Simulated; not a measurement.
**GaP: a changed input and its effect**

System: GaP (P6₃mc, 4 atoms in the cell).
Method of run A: DFT PBEsol, scalar-relativistic, plane waves, PAW, no spin polarisation.

The structure derives from a Materials Project entry. Text and figures count atoms from 1; the logs count them from 0 in places.

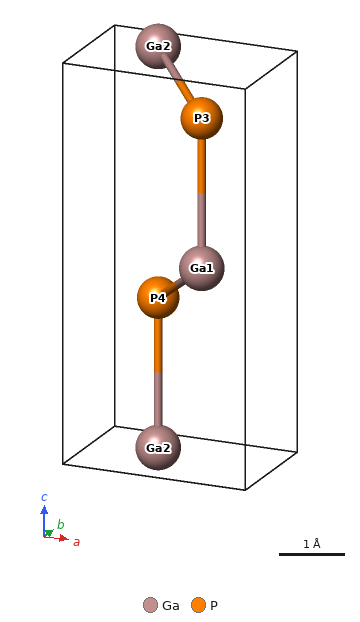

Fig. 1: The structure (ball-and-stick view of the cell of the calculation, seen slightly off an axis; atoms are numbered from 1 in the order of the input). Near neighbours in the crystal (not all of them lie inside the picture): Ga has 4 P at 2.36 to 2.37 Å; P has 4 Ga at 2.36 to 2.37 Å.

**Input file, run A**
```yaml
crystal:
  lattice:
    - [3.8417188846, 0.0, 0.0]
    - [-1.9208594423, 3.3270261483, 0.0]
    - [0.0, 0.0, 6.33293273]
  atoms:
    - { symbol: Ga, position: [0.6666666667, 0.3333333333, 0.50005449] }
    - { symbol: Ga, position: [0.3333333333, 0.6666666667, 5.449e-05] }
    - { symbol: P, position: [0.6666666667, 0.3333333333, 0.87394551] }
    - { symbol: P, position: [0.3333333333, 0.6666666667, 0.37394551] }
basis:
  ecutwfc: 420
kpoints:
  mp_grid: { grid: [12, 12, 4] }
hamiltonian:
  xc: pbesol
scf:
  occupations: { method: gaussian, width: 0.05 }
output:
  forces: true
  stress: true
  eigenvalues: true
  write_density: true
  write_potential: true
  elf: true
  volumetric_format: npy
```

Command:
```bash
dft run input.yaml --threads 1 --pin off --max-ram 2560MiB --backend cpu --events-out ev --progress --plain --runs-dir out
```

Hardware: 1 thread of Intel Xeon @ 2.70GHz, 189 GiB of memory available, shared host.

**Output, shortened to warnings, some set-up lines, iterations and results (run A)**
```
Basis set: ecut = 420 eV, 1581 PW (Γ), exchange–correlation on 54×54×90 points (8 copies of the dense FFT grid, shifted against one another)
Symmetry: 12 space group operations
k-points: 57 of 576 (time reversal used)
Initial density: superposition of atomic densities (neutral atoms: chi_scale 0, normalization atom), corrected by the library's trained network
[...]
SCF iter   1: F=—  HF=-8968.092357 eV  |F-HF|=—  |Δ(HF+E_count)|=         —  Δρ=4.48e-3  dr2=2.61e-2  ethr=1.77e-3  ⟨swp⟩=6.2  Hψ=6296  notcnv=0
SCF iter   2: F=—  HF=-8968.081856 eV  |F-HF|=—  |Δ(HF+E_count)|=   1.05e-2  Δρ=2.14e-3  dr2=5.04e-3  ethr=7.26e-5  ⟨swp⟩=2.0  Hψ=2051  notcnv=0
SCF iter   3: F=—  HF=-8968.080890 eV  |F-HF|=—  |Δ(HF+E_count)|=   9.66e-4  Δρ=7.75e-4  dr2=3.93e-4  ethr=1.40e-5  ⟨swp⟩=2.0  Hψ=2285  notcnv=0
SCF iter   4: F=—  HF=-8968.080666 eV  |F-HF|=—  |Δ(HF+E_count)|=   2.24e-4  Δρ=3.02e-4  dr2=1.21e-4  ethr=1.09e-6  ⟨swp⟩=2.0  Hψ=2287  notcnv=0
SCF iter   5: F=—  HF=-8968.080703 eV  |F-HF|=—  |Δ(HF+E_count)|=   3.77e-5  Δρ=9.75e-5  dr2=1.24e-5  ethr=3.37e-7  ⟨swp⟩=2.2  Hψ=1555  notcnv=0
SCF iter   6: F=—  HF=-8968.080715 eV  |F-HF|=—  |Δ(HF+E_count)|=   1.21e-5  Δρ=1.99e-5  dr2=3.60e-7  ethr=3.45e-8  ⟨swp⟩=2.0  Hψ=2298  notcnv=0
SCF iter   7: F=-8968.080716 eV  HF=-8968.080716 eV  |F-HF|=1.38e-8  |Δ(HF+E_count)|=   7.02e-7  Δρ=3.11e-6  dr2=9.23e-9  ethr=2.78e-10  ⟨swp⟩=11.9  Hψ=9476  notcnv=0
SCF 1 converged in 7 iterations: F = -8968.080716 eV  dr2 = 9.23e-9
SCF converged after 7 iterations
Free energy (F): -8968.080716 eV
Harris-Foulkes:  -8968.080716 eV  (|F-HF|=1.38e-8)
Internal energy: -8968.080716 eV  (E = F + TS)
E sigma→0 (E₀):  -8968.080716 eV
Fermi energy:    7.734465 eV
--- Per-component energies (eV) ---
  E_band       = -120.676524
  E_kinetic    = 372.203171
  E_local      = -4408.211234  (includes V_loc(G=0)·N_el)
  E_nonlocal   = 920.260228
  E_hartree    = 2035.544577
  E_xc         = -259.287077
  E_vxc        = -237.955557  (∫ρ·V_xc dr)
  E_paw        = -5007.471959  (= ΣΔE_a)
  E_vpaw       = -838.063497  (= ΣTr[D̂ρ^β])
  E_aug_tail   = -0.000211  (compensation charges beyond the density's cutoff)
  E_ewald      = -2622.936358
  E_core_change = 1.818148  (= ΣΔE_core)
  E_smearing   = -0.000000  (= −TS)
  E_closure    = -0.000000  (closes the sum)
  Σ components = -8968.080716   (vs F -8968.080716, Δ=0.00e0)
--- Forces (eV/Å), atoms counted from 1 ---
  atom   1  Ga     0.00000000     0.00000000    -0.00224603
  atom   2  Ga     0.00000000    -0.00000000    -0.00224603
  atom   3  P      0.00000000     0.00000000     0.00224786
  atom   4  P     -0.00000000    -0.00000000     0.00224786
  max |Σ_I F_I| component: 3.67e-6 eV/Å
--- Stress (GPa, compression-positive) ---
       -0.571773       0.000000       0.000000
        0.000000      -0.571773       0.000000
       -0.000000      -0.000000      -0.591085
  P = ⅓ Tr σ = -0.5782 GPa (-5.782 kbar)
```

For run B the input was changed thus:
```diff
-  mp_grid: { grid: [12, 12, 4] }
+  mp_grid: { grid: [12, 12, 6] }
-  write_density: true
-  write_potential: true
-  elf: true
-  volumetric_format: npy
```

How does run B compare with run A?

The free energy of run B is 0.09 meV per atom higher, which measures how much it depends on this numerical setting. The number of SCF iterations is the same. The irreducible k-points go from 57 to 76.

**Output, shortened to warnings, some set-up lines, iterations and results (run B)**
```
Basis set: ecut = 420 eV, 1581 PW (Γ), exchange–correlation on 54×54×90 points (8 copies of the dense FFT grid, shifted against one another)
Symmetry: 12 space group operations
k-points: 76 of 864 (time reversal used)
Initial density: superposition of atomic densities (neutral atoms: chi_scale 0, normalization atom), corrected by the library's trained network
[...]
SCF iter   1: F=—  HF=-8968.091957 eV  |F-HF|=—  |Δ(HF+E_count)|=         —  Δρ=4.48e-3  dr2=2.60e-2  ethr=1.77e-3  ⟨swp⟩=6.2  Hψ=8439  notcnv=0
SCF iter   2: F=—  HF=-8968.081474 eV  |F-HF|=—  |Δ(HF+E_count)|=   1.05e-2  Δρ=2.14e-3  dr2=5.02e-3  ethr=7.23e-5  ⟨swp⟩=2.0  Hψ=2764  notcnv=0
SCF iter   3: F=—  HF=-8968.080512 eV  |F-HF|=—  |Δ(HF+E_count)|=   9.63e-4  Δρ=7.74e-4  dr2=3.91e-4  ethr=1.39e-5  ⟨swp⟩=2.0  Hψ=3050  notcnv=0
SCF iter   4: F=—  HF=-8968.080289 eV  |F-HF|=—  |Δ(HF+E_count)|=   2.23e-4  Δρ=3.01e-4  dr2=1.21e-4  ethr=1.09e-6  ⟨swp⟩=2.0  Hψ=3045  notcnv=0
SCF iter   5: F=—  HF=-8968.080326 eV  |F-HF|=—  |Δ(HF+E_count)|=   3.78e-5  Δρ=9.73e-5  dr2=1.24e-5  ethr=3.36e-7  ⟨swp⟩=2.2  Hψ=2086  notcnv=0
SCF iter   6: F=—  HF=-8968.080337 eV  |F-HF|=—  |Δ(HF+E_count)|=   1.05e-5  Δρ=1.99e-5  dr2=3.61e-7  ethr=3.44e-8  ⟨swp⟩=2.0  Hψ=3072  notcnv=0
SCF iter   7: F=-8968.080338 eV  HF=-8968.080338 eV  |F-HF|=1.38e-8  |Δ(HF+E_count)|=   7.00e-7  Δρ=3.12e-6  dr2=9.27e-9  ethr=2.78e-10  ⟨swp⟩=7.4  Hψ=7838  notcnv=0
SCF 1 converged in 7 iterations: F = -8968.080338 eV  dr2 = 9.27e-9
SCF converged after 7 iterations
Free energy (F): -8968.080338 eV
Harris-Foulkes:  -8968.080338 eV  (|F-HF|=1.38e-8)
Internal energy: -8968.080338 eV  (E = F + TS)
E sigma→0 (E₀):  -8968.080338 eV
Fermi energy:    7.734656 eV
--- Per-component energies (eV) ---
  E_band       = -120.672659
  E_kinetic    = 372.206527
  E_local      = -4408.218215  (includes V_loc(G=0)·N_el)
  E_nonlocal   = 920.261681
  E_hartree    = 2035.548897
  E_xc         = -259.288037
  E_vxc        = -237.956790  (∫ρ·V_xc dr)
  E_paw        = -5007.472769  (= ΣΔE_a)
  E_vpaw       = -838.064927  (= ΣTr[D̂ρ^β])
  E_aug_tail   = -0.000211  (compensation charges beyond the density's cutoff)
  E_ewald      = -2622.936358
  E_core_change = 1.818148  (= ΣΔE_core)
  E_smearing   = -0.000000  (= −TS)
  E_closure    = -0.000000  (closes the sum)
  Σ components = -8968.080338   (vs F -8968.080338, Δ=0.00e0)
--- Forces (eV/Å), atoms counted from 1 ---
  atom   1  Ga     0.00000000     0.00000000    -0.00288582
  atom   2  Ga    -0.00000000    -0.00000000    -0.00288582
  atom   3  P      0.00000000     0.00000000     0.00288758
  atom   4  P     -0.00000000    -0.00000000     0.00288758
  max |Σ_I F_I| component: 3.52e-6 eV/Å
--- Stress (GPa, compression-positive) ---
       -0.577196       0.000000       0.000000
        0.000000      -0.577196       0.000000
        0.000000       0.000000      -0.567509
  P = ⅓ Tr σ = -0.5740 GPa (-5.740 kbar)
```

**The two runs side by side**

| quantity | run A | run B |
| --- | --- | --- |
| outcome | converged | converged |
| free energy per atom (eV) | −2242.0202 | −2242.0201 |
| gap on the mesh (eV) | 1.27 | 1.27 |
| pressure (GPa) | −0.58 | −0.57 |
| largest force (eV/Å) | 0.002 | 0.003 |
| SCF iterations | 7 | 7 |
| irreducible k-points | 57 | 76 |
| plane waves at Γ | 1581 | 1581 |
| wall time (shared host) | 19 s | 17 s |
